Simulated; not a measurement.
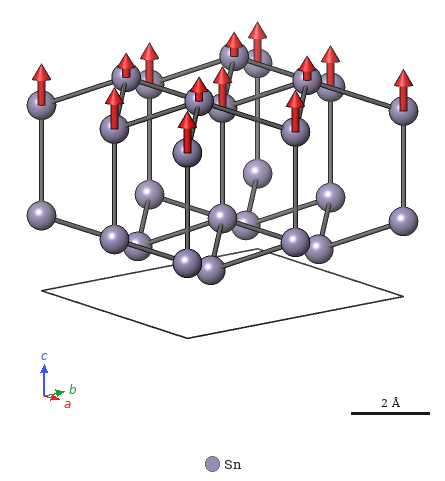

A constrained relaxation of a slab of composition Sn (cut from the Fd-3m phase). The starting structure is drawn; red arrows show the displacements, 10 times their true length.

The picture is a ball-and-stick view of the cell of the calculation, outlined in the plane, without the vacuum, seen slightly off an axis.

Case: clean slab, lower planes held. The slab is the (1 1 1) face of Sn. 8 atoms are held fixed.

These are results of an electronic-structure code, DFT PBE, scalar-relativistic, plane waves, PAW, not measurements.

Input
```yaml
crystal:
  lattice:
    - [9.4134234577, 0.0, 0.0]
    - [-4.7067117288, 8.1522638509, 0.0]
    - [0.0, 0.0, 20.8037675425]
  atoms:
    - { symbol: Sn, position: [0.6666666667, 0.3333333333, 0.3845457311] }
    - { symbol: Sn, position: [0.6666666667, 0.8333333333, 0.3845457311] }
    - { symbol: Sn, position: [0.1666666667, 0.3333333333, 0.3845457311] }
    - { symbol: Sn, position: [0.1666666667, 0.8333333333, 0.3845457311] }
    - { symbol: Sn, position: [0.5, 0.5, 0.4307274387] }
    - { symbol: Sn, position: [0.5, 0.0, 0.4307274387] }
    - { symbol: Sn, position: [0.0, 0.5, 0.4307274387] }
    - { symbol: Sn, position: [0.0, 0.0, 0.4307274387] }
    - { symbol: Sn, position: [0.0, 0.5, 0.5692725613] }
    - { symbol: Sn, position: [0.0, 0.0, 0.5692725613] }
    - { symbol: Sn, position: [0.5, 0.5, 0.5692725613] }
    - { symbol: Sn, position: [0.5, 0.0, 0.5692725613] }
    - { symbol: Sn, position: [0.8333333333, 0.6666666667, 0.6154542689] }
    - { symbol: Sn, position: [0.8333333333, 0.1666666667, 0.6154542689] }
    - { symbol: Sn, position: [0.3333333333, 0.6666666667, 0.6154542689] }
    - { symbol: Sn, position: [0.3333333333, 0.1666666667, 0.6154542689] }
basis:
  ecutwfc: 420
kpoints:
  mp_grid: { grid: [3, 3, 1] }
hamiltonian:
  xc: pbe
scf:
  occupations: { method: gaussian, width: 0.1 }
output:
  forces: true
  eigenvalues: true
  write_density: true
  write_potential: true
  elf: true
  volumetric_format: npy
relax:
  adjacent_minimum: "off"
  f_tol: 0.03
  max_steps: 70
  constraints: [{ sites: [0, 1, 2, 3, 4, 5, 6, 7] }]
efield:
  axis: 3
  dipole_correction: true
  ramp_width: 0.04
```

Run as
```bash
dft run input.yaml --threads 4 --pin off --max-ram 10240MiB --backend cpu --events-out ev --progress --plain --runs-dir out
```

What did the optimiser do to the structure, and how much energy did it gain?

Answer. After 2 geometry steps the energy has fallen by 68.2 meV per cell of the calculation. Largest force component left free by the constraints: 0.38 eV/Å at the start, 0.016 eV/Å at the end. The largest moves, 0.11 Å, are those of Sn9, Sn10, Sn11 and Sn12. Sn9 goes along the normal (+c). The cell stays as it was. Some distances before and after: Sn5–Sn11 2.882 → 2.993 Å, Sn10–Sn13 2.882 → 2.867 Å.

Cost: a run of the PBE relaxation behind this (16 atoms in its input) took 68 s of wall time on 4 threads of Arm Neoverse V1, with a peak memory of 2.8 GiB. The host was shared, and the program was a development build.
